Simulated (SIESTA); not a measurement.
## TiSe: 7 runs along one coordinate

System: TiSe (4 atoms in the cell).
Method: Kohn-Sham DFT of a periodic cell, PBEsol, PseudoDojo 0.4 standard, converted to PSML, no spin polarisation (SIESTA 5.4.2).

The 7 runs differ only in the geometry, by an even scaling of the cell at fixed fractional positions. The structure derives from a Materials Project entry.

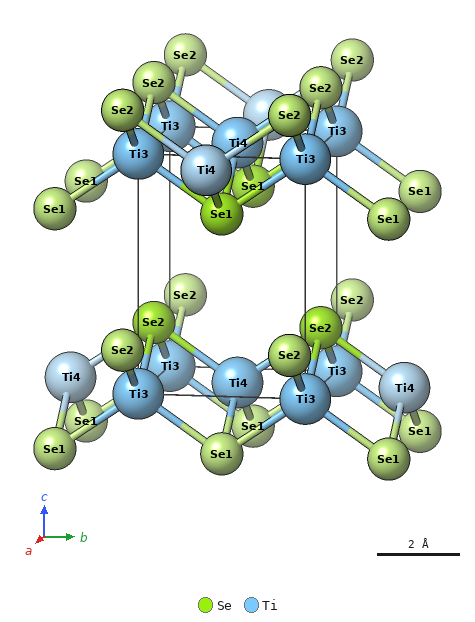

Figure 1. The structure of run 4 (ball-and-stick view of the cell of the calculation, seen slightly off an axis; neighbours outside the cell are drawn fainter; atoms are numbered from 1 in the order of the input). An atom can appear more than once, as a periodic image.

**Input of run 4**
```
SystemName                      TiSe
SystemLabel                     TiSe
NumberOfSpecies                 2
NumberOfAtoms                   4
%block ChemicalSpeciesLabel
  1  34 Se
  2  22 Ti
%endblock ChemicalSpeciesLabel

LatticeConstant                 1.0 Ang
%block LatticeVectors
     4.1783570000     0.0000000000     0.0000000000
     0.0000000000     4.1783570000     0.0000000000
     0.0000000000     0.0000000000     5.9844230000
%endblock LatticeVectors
AtomicCoordinatesFormat         Fractional
%block AtomicCoordinatesAndAtomicSpecies
     0.0000000000     0.5000000000     0.7605560000  1  Se
     0.5000000000     0.0000000000     0.2394440000  1  Se
     0.0000000000     0.0000000000     0.0000000000  2  Ti
     0.5000000000     0.5000000000     0.0000000000  2  Ti
%endblock AtomicCoordinatesAndAtomicSpecies

%block kgrid.MonkhorstPack
    7   0   0  0.0
    0   7   0  0.0
    0   0   5  0.0
%endblock kgrid.MonkhorstPack
XC.Functional                   GGA
XC.Authors                      PBEsol
PAO.BasisSize                   DZP
PAO.EnergyShift                 0.003 Ry
Mesh.Cutoff                     800 Ry
OccupationFunction              FD
ElectronicTemperature           0.05 eV
MaxSCFIterations                120
SCF.MustConverge                false
SCF.Mixer.Method                Pulay
SCF.Mixer.Weight                0.25
SCF.Mixer.History               8
SCF.DM.Tolerance                5.0e-05
SCF.H.Tolerance                 1.0e-03 eV
WriteForces                     true
Charge.Mulliken                 end
Charge.Hirshfeld                end
Charge.Voronoi                  end
SaveRho                         true
SaveElectrostaticPotential      true
%block PAO.Basis
  Se 4
  n=4 0 2
    5.129 0.000
  n=4 1 2
    6.708 0.000
  n=3 2 2
    2.662 0.000
  n=4 2 1
    6.708
  Ti 5
  n=3 0 2
    3.151 0.000
  n=4 0 2
    8.703 0.000
  n=3 1 2
    3.568 0.000
  n=4 1 1
    8.703
  n=3 2 2
    6.267 0.000
%endblock PAO.Basis
```

Command:
```bash
siesta TiSe.fdf > TiSe.out 2>&1
```

Run 3 has the same physical settings and fractional positions; its lattice vectors (Å) are:
```
   4.150313    0.000000    0.000000
   0.000000    4.150313    0.000000
   0.000000    0.000000    5.944258
```

**Results, with one run withheld**

```csv
run,volume per atom (Å³),"free energy per atom, from the lowest run given (meV)",pressure (GPa)
1,24.553,12.17,3.87
2,25.075,2.68,2.04
3,25.598,?,?
4,26.120,0.00,−1.10
5,26.642,5.85,−2.46
6,27.165,15.90,−3.62
7,27.687,29.45,−4.65
```

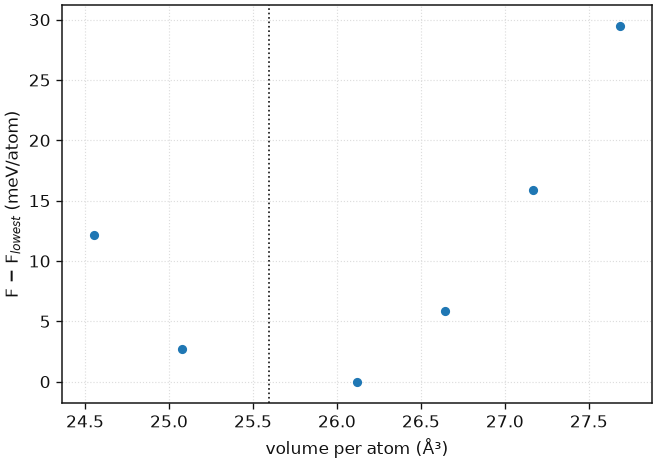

Figure 2. Free energy per atom of the runs given; the dotted line marks run 3.

Estimate the energy of run 3 from the others.

A cubic polynomial in V^(−2/3) (the Birch–Murnaghan form), fitted to the 6 runs given, misses them by at most 0.06 meV per atom. With x = V^(−2/3) − 0.11345 Å⁻², it reads F = 0.40113 − 2688.8 x + 1.0242e+06 x² + 1.4965e+06 x³ (meV per atom). At run 3 it gives −1.22 meV per atom, and the run itself gives −1.19. The slope of the fit gives a pressure −dF/dV of 0.37 GPa there, and the run prints 0.38 GPa. The fit has its minimum at 25.723 Å³ per atom, where V d²F/dV² gives 75.1 GPa. Cell shape and fractional positions are held, so this is the stiffness under even scaling; the relaxed bulk modulus wasn't computed and can be far lower in a crystal of layers, chains or molecules like this one.

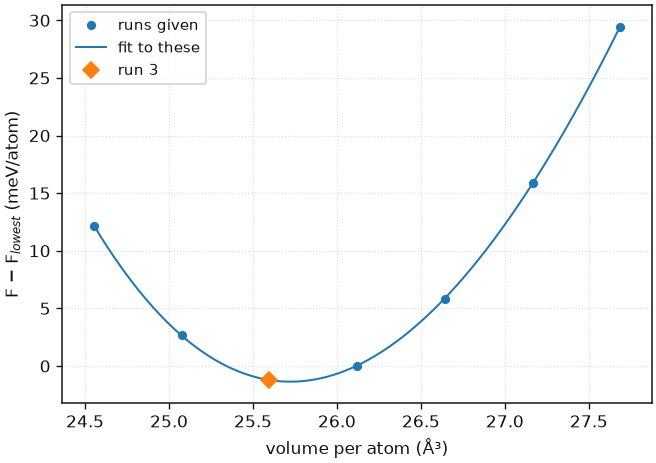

Figure 3. The fit and the withheld run.

**Some lines of the output (run 3)**
```
[...]
outcell: Cell volume (Ang**3)        :    102.3904
stepf: Fermi-Dirac step function
siesta: Etot    =     -9819.386912
siesta: FreeEng =     -9819.416648
        iscf     Eharris(eV)        E_KS(eV)     FreeEng(eV)     dDmax    Ef(eV) dHmax(eV)
siesta: E_KS(eV) =            -9819.7728
siesta: E_KS - E_eggbox =     -9819.7728
siesta: Etot    =     -9819.772836
siesta: FreeEng =     -9819.803143
siesta:         Fermi =      -4.945065
siesta: Cell volume =        102.390449 Ang**3
    Orbital volume contribution        =           4.378389 eV
```

Notes: Points of doubt noted for this run: mulliken charges of long orbitals. With a small basis of atomic orbitals these values can differ much from converged plane-wave results.

Timing: 7 timed runs behind this (PBEsol single point; inputs of 4 atoms) needed 78 to 92 s of wall time each (median 86 s), on one thread of Arm Neoverse V1. The hosts were shared, so the times are rough.
